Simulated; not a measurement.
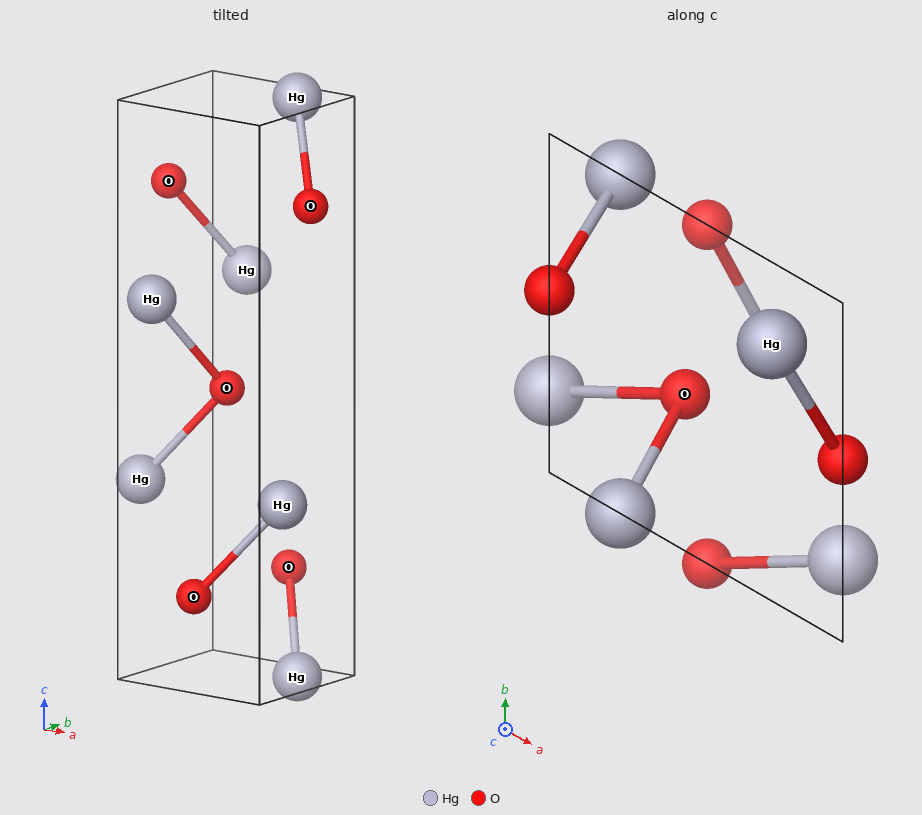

Drawn in the ball-and-stick manner and seen slightly off an axis and along the c axis. One conventional unit cell is outlined, and atoms on its boundary appear in each equivalent place.

HgO, space group P3_221 (No. 154), a = 3.567 Å, b = 3.567 Å, c = 8.743 Å, α = 90.00°, β = 90.00°, γ = 120.00°. The model was built from a structure listed in the Materials Project. Earlier steps of the study may have refined or changed the cell and positions. It was the input of a calculation with the program.

This one geometry was computed with an electronic-structure code (DFT, plane waves, PAW) at six levels of theory: PBE0, LC-wPBE, dielectric-dependent PBE0 (fraction 1/eps_inf of PBE), PBE, LDA and PBE with spin-orbit coupling.

Q: Which level gives the highest pressure at this volume, and what does that say about its equilibrium volume?

A: Highest: PBE (6.0 GPa), which points to the largest equilibrium volume. Lowest, with the smallest volume: LDA (-4.0 GPa). Levels within 0.5 GPa of each other can't be told apart.

Q: How does the band gap change with the level of theory?

A: LDA: a gap of 1.27 eV, indirect; PBE with spin-orbit coupling: a gap of 1.30 eV, indirect; PBE: a gap of 1.35 eV, indirect; dielectric-dependent PBE0 (fraction 1/eps_inf of PBE): a gap of 2.47 eV, indirect; PBE0: a gap of 3.13 eV, indirect; LC-wPBE: a gap of 7.45 eV, indirect.

Q: Collect the results in a table.

A:
| level | cutoff (eV) | k-mesh of the run's cell | gap (eV) | pressure (GPa) |
| --- | --- | --- | --- | --- |
| PBE0 | 420 | 6×6×2 | 3.13 | 1.5 |
| LC-wPBE | 420 | 6×6×2 | 7.45 | -1.6 |
| dielectric-dependent PBE0 (fraction 1/eps_inf of PBE) | 420 | 6×6×2 | 2.47 | 3.0 |
| PBE | 420 | 12×12×4 | 1.35 | 6.0 |
| LDA | 420 | 12×12×4 | 1.27 | -4.0 |
| PBE with spin-orbit coupling | 420 | 12×12×4 | 1.30 | 5.4 |

Gaps are taken on the k-mesh or band path of each run.

Timing: 6 timed runs behind this (inputs of 6 atoms) needed 6 s to 2 min of wall time each (median 39 s), on 4 threads of Arm Neoverse V2. For example: LDA single point, 6 s; PBE band structure, 9.1 s; LC-wPBE single point, 31 s; PBE0 single point, 67 s. Launch command: `dft run input.yaml --threads 4 --pin off --max-ram 5529MiB --backend cpu --events-out ev --progress --plain --runs-dir out`. This isn't a like-for-like benchmark. The hosts were shared, and the program was a development build.
